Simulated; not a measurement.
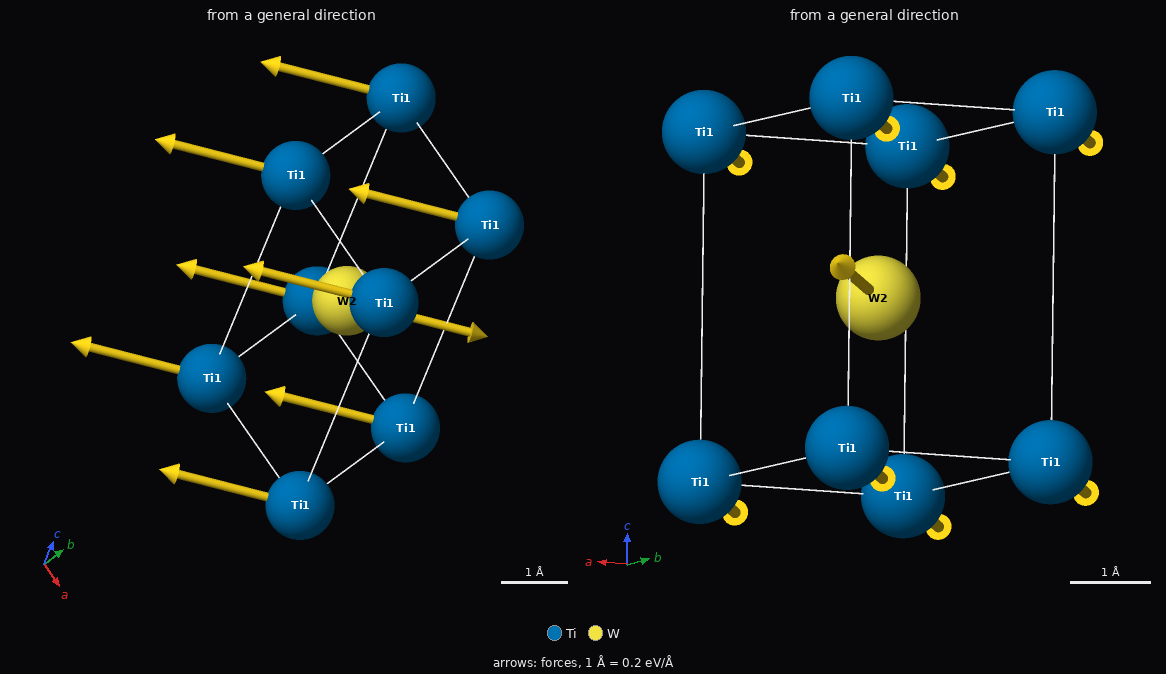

The crystal in a spheres-only representation, seen from two general directions. Atoms at the boundary of the simulation cell (the box) are drawn once for each face, edge or corner they touch. The arrows are the computed forces on the atoms.

System: TiW. The calculation used DFT PBEsol, scalar-relativistic, plane waves, PAW, with plane-wave cutoff 420 eV, a 14×14×8 k-point grid, Gaussian smearing of 0.1 eV, no spin polarisation.

> Has this structure been optimised to equilibrium?

No. The atoms still feel forces of up to about 0.35 eV/Å, far above a usual threshold of 0.01 to 0.03 eV/Å.

> On which atom is the force largest?

Ti1 and W2, about 0.35 eV/Å.

The model was built from a structure listed in the Materials Project. The cell was then strained or its atoms displaced on purpose. It was run through an electronic-structure code as a DFT input.

The PBEsol single point behind this (2 atoms in its input) took 51 s (wall time) on one thread (processor not recorded). The command was `dft run input.yaml --threads 1 --pin off --max-ram 1331MiB --backend cpu --events-out ev --progress --plain --runs-dir out`. The program was a development build.
